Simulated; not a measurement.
A periodic structure is given below.

```
Ir
1.0
     2.89340    0.00000    0.00000
     0.00000    2.89340    0.00000
     0.00000    0.00000    3.74633
Ir
2
Cartesian
  0.0000 0.0000 0.0000
  1.4467 1.4467 1.8732
```

### Give a crystallographic description of this input.

The element is iridium. The symmetry is that of I4/mmm (No. 139), on a body-centred tetragonal lattice. The cell holds two atoms. The neighbours of Ir are twelve Ir in a cuboctahedral arrangement at 2.77 to 2.89 Å. The bonds build a three-dimensional framework.

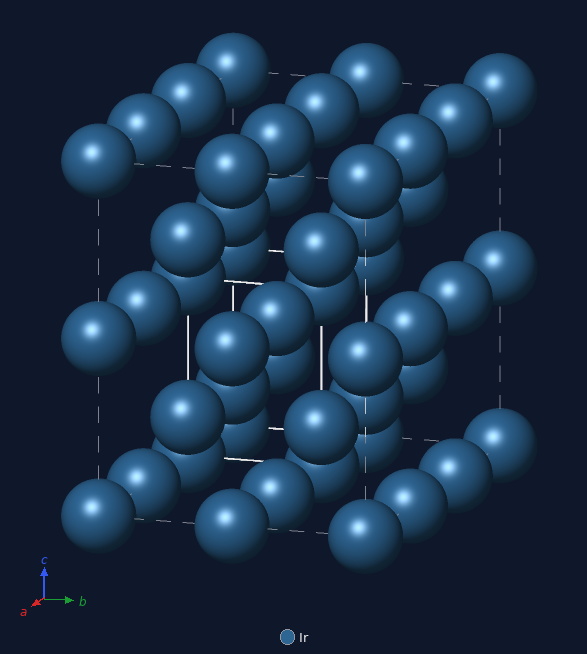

Spheres-only representation of a periodic structure, projected slightly off an axis. Solid lines give the conventional unit cell, repeated here 3×2×2 times. Colours: iridium blue.

The model was built from a structure as deposited in the Crystallography Open Database. The cell was then strained or its atoms displaced on purpose. A calculation with the program used it as input.

At this level of theory the cell isn't at rest (stretched, at -21 GPa), so its distances can differ from those at equilibrium, the more so the softer the solid.

Run time: the PBE single point behind this took 1.8 s (wall time) on one thread (processor not recorded). The command was `dft run input.yaml --threads 1 --pin off --max-ram 1331MiB --backend cpu --events-out ev --progress --plain --runs-dir out`. The program was a development build.
